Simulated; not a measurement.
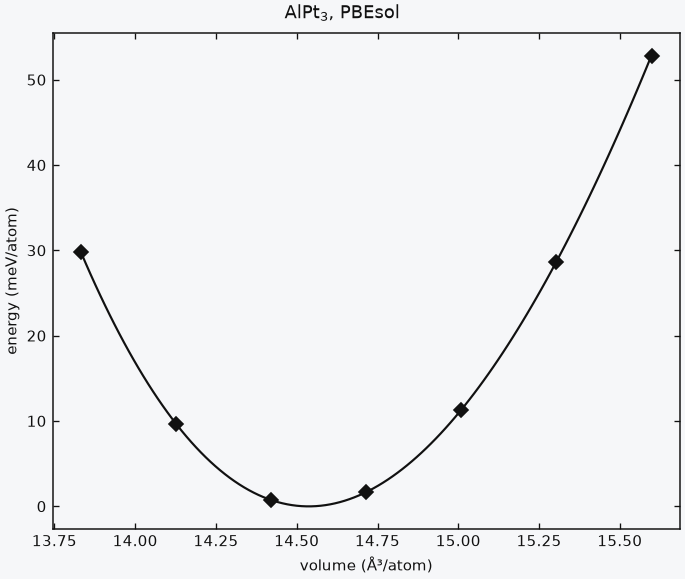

The picture above shows the energy against volume for AlPt₃, space group Pm-3m (No. 221).

Cell as given: a = 3.890 Å, b = 3.890 Å, c = 3.890 Å, α = 90.00°, β = 90.00°, γ = 90.00°; 4 atoms.

Calculation: all-electron LAPW DFT, no spin polarisation; energies at scaled volumes of the given cell, shape and fractions fixed, counted from the fit's minimum, third-order Birch-Murnaghan fit. Level: PBEsol.

- k mesh: 7×7×7
- occupations: Fermi–Dirac
- smearing width: 0.05 eV
- potentials: all electron LAPW, scalar relativistic
- program settings: basis error eV/atom 0.002

This calculation gives: equilibrium volume 14.54 Å³/atom and bulk modulus 252 GPa.

Now the level changes from PBEsol to LDA. How do these quantities change?

The equilibrium volume falls from 14.54 to 14.26 Å³/atom (−1.9 %) and the bulk modulus rises from 252 to 268 GPa (+6.3 %).

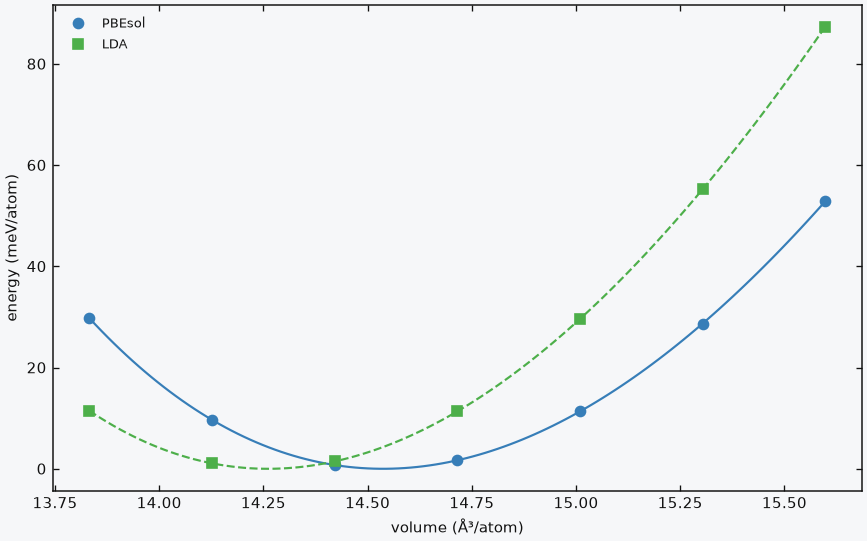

The two results together.

For both, limits of the calculation: spin-orbit coupling left out, heavy elements.

V0 and the bulk modulus come from third-order Birch–Murnaghan fits.

Wall time of the runs with 4 atoms in the input: LDA equation of state, 73 s; PBEsol equation of state, 74 s. They ran on 2 threads of Intel Xeon 6975P-C (Granite Rapids). The times give a sense of scale, and aren't a controlled comparison. The hosts were shared, and the program was a development build.
